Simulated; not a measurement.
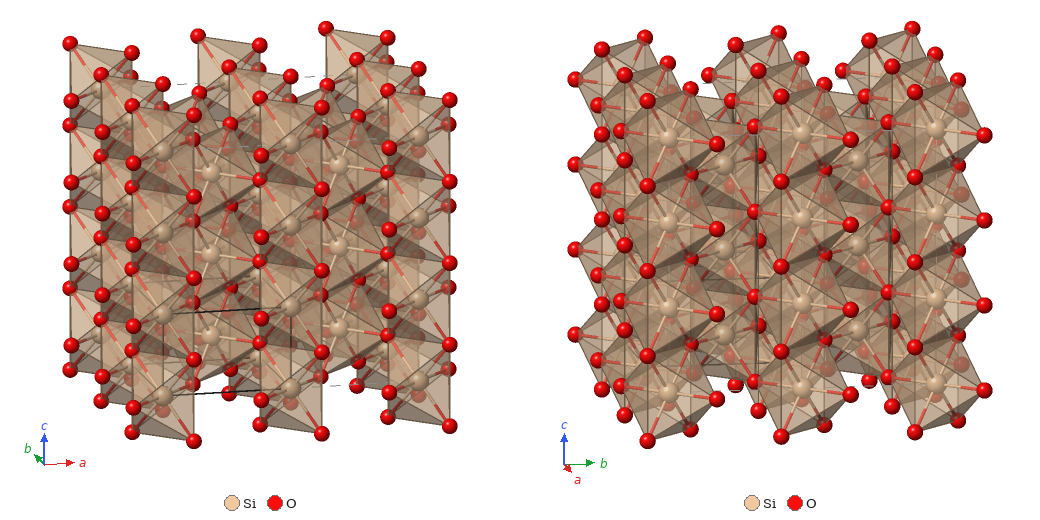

Polyhedra are drawn about Si (bonds: O–Si below 2 Å); other atoms are plain spheres. Two views of the same piece.

System SiO2 (space group P4_2/mnm, No. 136); source of the atomic positions: the geometry relaxed with the program, DFT PBEsol, scalar-relativistic, plane waves, PAW; the starting structure was generated, so it need not be a known form of this composition.

**What figure surrounds each Si atom, and what does it share with the other drawn polyhedra?**

Si: SiO6 octahedron, sharing corners with eight neighbours and edges with two neighbours.

**How do these polyhedra hang together as a whole?**

They form a three-dimensional framework of corner- and edge-sharing octahedra.

**How far apart are the centres of linked polyhedra?**

Centre to centre across a shared corner: 3.25 Å; across a shared edge: 2.68 Å.

Timing: the PBEsol cell relaxation behind this (6 atoms in its input) took 21 s (wall time) on one thread of Arm Neoverse V2, with a peak memory of 0.33 GiB. The host was shared, and the program was a development build.
